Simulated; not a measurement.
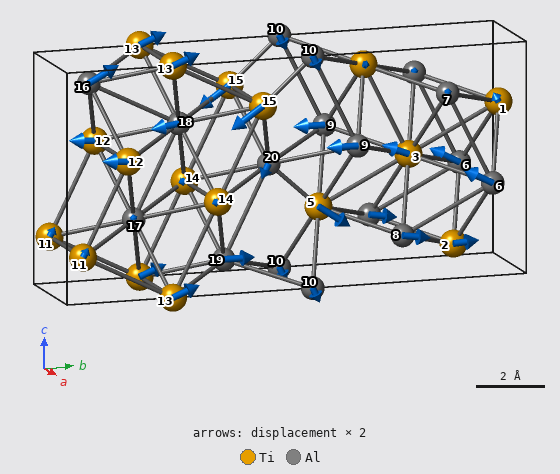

This is a relaxation of an interface cell of composition TiAl. The starting structure is drawn; blue arrows show the displacements (the part carried along by the change of the cell is left out), 2 times their true length.

Style: ball-and-stick. Shown: the cell of the calculation, reduced to other axes, slightly off an axis. Lengths and directions refer to the drawn axes.

Case: symmetric tilt boundary Sigma 5 (2 1 0), mirror between planes, shift [0.5, 0.5].

Computed with an electronic-structure code, DFT PBEsol, scalar-relativistic, plane waves, PAW.

The input:
```yaml
crystal:
  lattice:
    - [3.1562954283, 0.0, 0.0]
    - [0.0, 7.0576911348, 0.0]
    - [0.0, 0.0, 14.4153822696]
  atoms:
    - { symbol: Ti, position: [0.5, 0.7, 0.0244797224] }
    - { symbol: Ti, position: [0.5, 0.1, 0.1223986122] }
    - { symbol: Ti, position: [0.5, 0.5, 0.2203175019] }
    - { symbol: Ti, position: [0.5, 0.9, 0.3182363916] }
    - { symbol: Ti, position: [0.5, 0.3, 0.4161552814] }
    - { symbol: Al, position: [0.0, 0.4, 0.0734391673] }
    - { symbol: Al, position: [0.0, 0.8, 0.171358057] }
    - { symbol: Al, position: [0.0, 0.2, 0.2692769468] }
    - { symbol: Al, position: [0.0, 0.6, 0.3671958365] }
    - { symbol: Al, position: [0.0, 0.0, 0.4651147262] }
    - { symbol: Ti, position: [0.0, 0.2, 0.9651147262] }
    - { symbol: Ti, position: [0.0, 0.6, 0.8671958365] }
    - { symbol: Ti, position: [0.0, 0.0, 0.7692769468] }
    - { symbol: Ti, position: [0.0, 0.4, 0.671358057] }
    - { symbol: Ti, position: [0.0, 0.8, 0.5734391673] }
    - { symbol: Al, position: [0.5, 0.9, 0.9161552814] }
    - { symbol: Al, position: [0.5, 0.3, 0.8182363916] }
    - { symbol: Al, position: [0.5, 0.7, 0.7203175019] }
    - { symbol: Al, position: [0.5, 0.1, 0.6223986122] }
    - { symbol: Al, position: [0.5, 0.5, 0.5244797224] }
basis:
  ecutwfc: 420
kpoints:
  mp_grid: { grid: [10, 6, 3] }
hamiltonian:
  xc: pbesol
scf:
  occupations: { method: gaussian, width: 0.1 }
output:
  forces: true
  stress: true
  eigenvalues: true
  populations: true
  write_density: true
  write_potential: true
  elf: true
  volumetric_format: npy
relax:
  adjacent_minimum: "off"
  f_tol: 0.02
  max_steps: 60
  cell: { fix: [a, b, alpha, beta, gamma], stress_tol: 0.1 }
```

Command:
```bash
dft run input.yaml --threads 4 --pin off --max-ram 11264MiB --backend cpu --events-out ev --progress --plain --runs-dir out
```

What did the optimiser do to the structure, and how much energy did it gain?

Over 7 accepted moves (9 points after the start) the energy falls by 6.819 eV per cell of the calculation. Largest force component: 4.4 eV/Å at the start, 0.0053 eV/Å at the end. Pressure: 6.72 GPa at the start and −6.34 GPa at the end. The SCF was repeated twice at an unchanged geometry on a basis and grid sized afresh for the cell, which shifted the energy by 22.9 meV per cell of the calculation at most. The largest moves relative to the cell, 0.60 Å, are those of Ti5 and Ti15. Ti15 goes along [0 −2 −3]. By element the largest moves are Ti 0.60 Å, Al 0.53 Å. The drawn cell changes as follows: a unchanged at 3.156 Å, b 14.415 → 15.703 Å (+8.9 %), c unchanged at 7.058 Å; the volume changes by +8.9 %. Near-neighbour distances that change, for instance: Al10–Ti15 2.105 → 2.766 Å, Ti12–Ti13 3.156 → 3.790 Å, Al6–Ti11 2.105 → 2.717 Å, Ti12–Ti14 3.156 → 3.687 Å. The run took 4.3 min on 4 threads of Intel(R) Xeon(R) 6975P-C (Granite Rapids), with other jobs on the host, peak memory 1.9 GiB.
